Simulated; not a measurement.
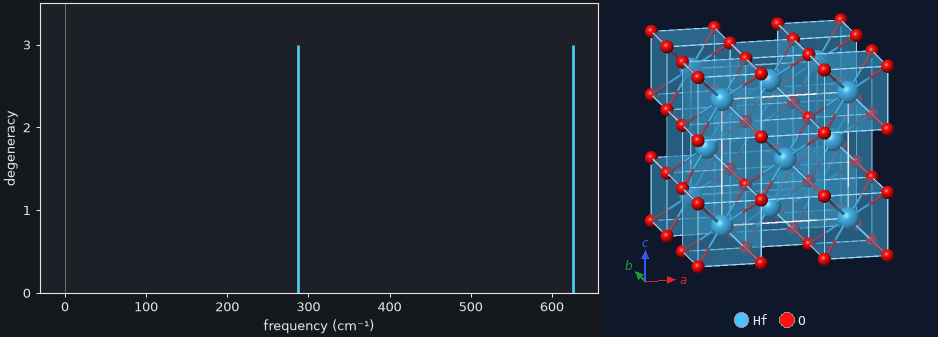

The figure shows the zone-centre optical phonon frequencies (the three acoustic modes are left out) for HfO₂, space group Fm-3m (No. 225). The conventional cell is drawn beside the plot.

Cell as given: a = 3.507 Å, b = 3.507 Å, c = 3.507 Å, α = 60.00°, β = 60.00°, γ = 60.00°; 3 atoms.

How it was computed, with an electronic-structure code: harmonic phonon frequencies at the zone centre with atoms at rest in the given cell, without the long-range term of polar modes, the three translations left out, imaginary frequencies are negative; plane waves with PAW datasets, Γ-centred k mesh. Level: PBEsol, no spin polarisation.

- wave cutoff: 420 eV
- k mesh: 8×8×8
- occupations: fixed
- pressure: 15 GPa
- phonon method: linear response

This calculation gives: highest mode 625.8 cm⁻¹ and lowest optical mode 287.0 cm⁻¹.

Now the cell is expanded by 2.3 % in volume, to 10.39 Å³/atom, with shape and atoms relaxed (pressure 8 GPa against 15). What happens?

The highest mode falls from 625.8 to 605.3 cm⁻¹ (−3.3 %) and the lowest optical mode falls from 287.0 to 264.8 cm⁻¹ (−7.7 %). The shift of the highest mode amounts to a Grüneisen parameter of 1.48.

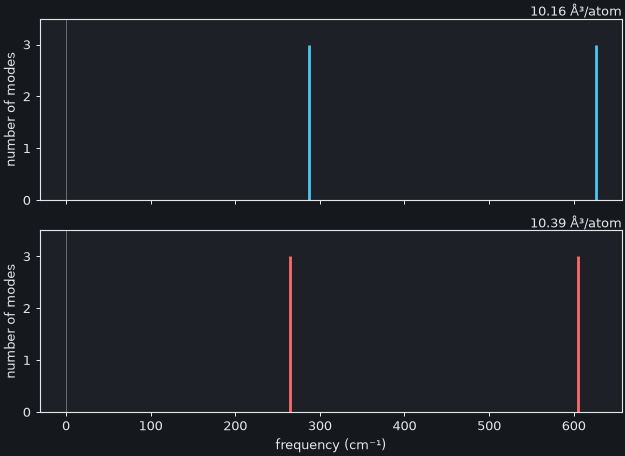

The two results together.

Of two timed runs behind this (PBEsol phonon), the shorter needed 38 s of wall time and the longer 41 s, on one thread of Arm Neoverse V1. Launch command: `dft run input.yaml --threads 1 --pin off --max-ram 3072MiB --backend cpu --events-out ev --progress --plain --runs-dir out`. The hosts were shared, so the times are rough. The program was a development build.
